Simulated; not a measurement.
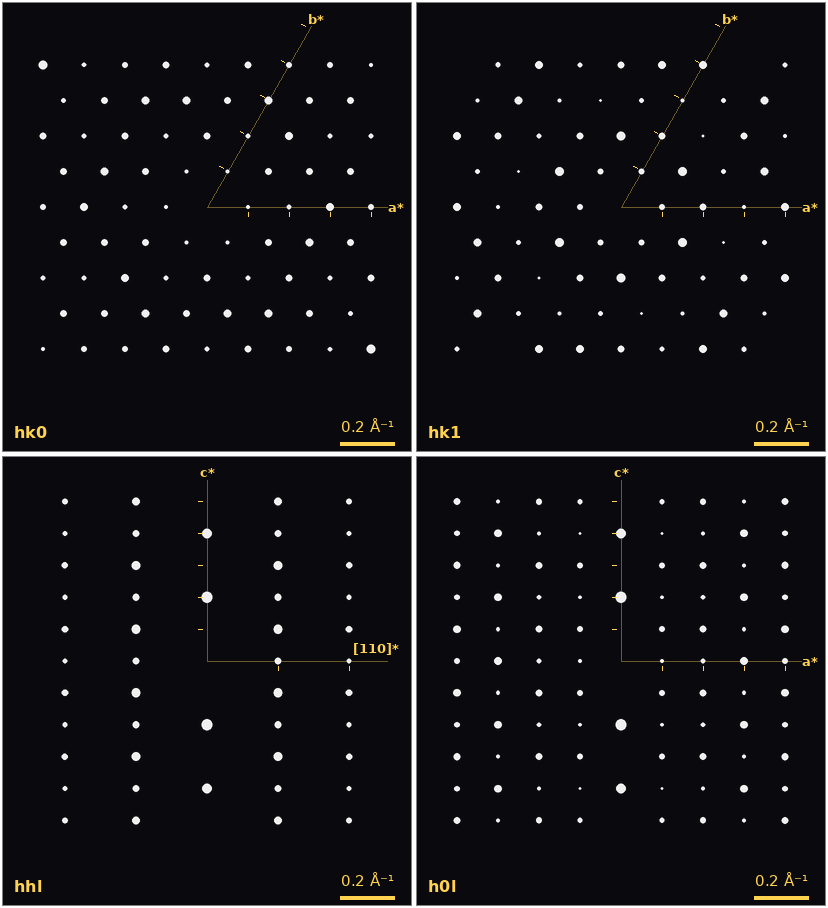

Four undistorted layers of reciprocal space, calculated for a single crystal (X-rays, kinematic |F|², B = 0.5 Å²). Tick marks count the reciprocal lattice steps of the conventional cell along each axis.

The compound is BI3. Structure: the geometry relaxed with the program, DFT, PAW plane waves, pbe.

What cell do the layers give?

Answer. a* = 0.152, b* = 0.152, c* = 0.119 Å⁻¹, γ* = 60°; the cell is hexagonal with a = 7.58 Å, c = 8.44 Å (hexagonal axes).

List the systematic absences.

Answer. Reflections are present only under these conditions. hkl: no condition; hk0: no condition; h0l: no condition; hhl: no condition; 00l: l = 2n. The lattice is primitive (P). A few very weak reflections are below the display threshold.

Which space groups fit?

Answer. The intensities have Laue symmetry 6/m (the hk0 layer shows 6, hk1 shows 6). With these conditions the candidates are P6_3 (No. 173), P6_3/m (No. 176). Diffraction geometry alone does not choose among them; the structure has P6_3/m.

The run behind this (8 atoms in its input) took 4.9 min of wall time on 2 threads of AMD EPYC 7R43 (Zen 3), with a peak memory of 0.9 GiB. The host was shared, so the time is rough. The program was a development build.
